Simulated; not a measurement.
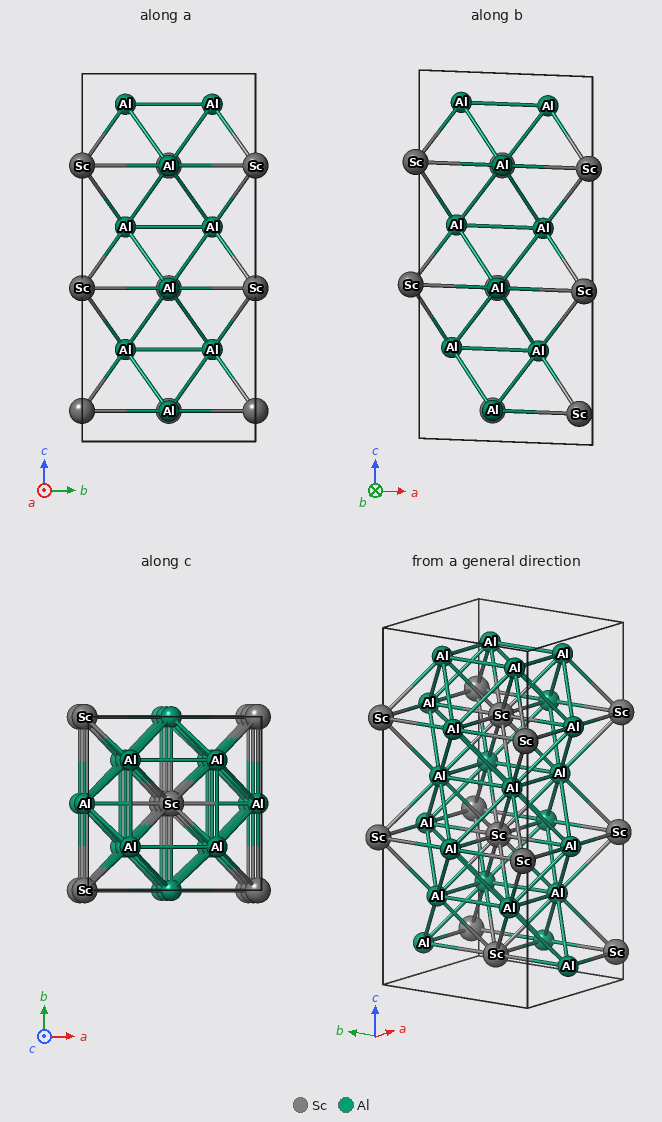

Crystal structure, ball-and-stick style, seen along the a axis, along the b axis, along the c axis and from a general direction. Thin lines show the conventional unit cell, with boundary atoms drawn in all their periodic places.

Lattice parameters: a = 5.76 Å, b = 5.76 Å, c = 12.22 Å, α = 90.00°, β = 92.25°, γ = 90.00°.

Contacts drawn as bonds: Al–Al up to 2.95 Å, Al–Sc up to 3.22 Å (cut-off distances).

> Work out the formula from the picture.

ScAl3. The cell holds 6 Sc, 18 Al, counting shared atoms by their share.

> What lattice type does the structure have?

Base-centred monoclinic.

> What is the coordination of Sc?

Twelve Al at about 2.7 to 3.1 Å.

> What kind of network do the bonds form?

The bonds build a three-dimensional framework.

The model was built from a structure listed in the Materials Project. The cell was then strained or its atoms displaced on purpose. It went into a calculation with the program.

At this level of theory the run's own cell isn't at rest (force components up to 0.9 eV/Å), so its distances can differ from those at equilibrium, the more so the softer the solid.

The PBEsol single point behind this (12 atoms in its input) took 95 s on 2 threads of Arm Neoverse V1, with a peak memory of 1.1 GiB. Command: `dft run input.yaml --threads 2 --pin off --max-ram 5120MiB --backend cpu --events-out ev --progress --plain --runs-dir out`. The host was shared, and the program was a development build.
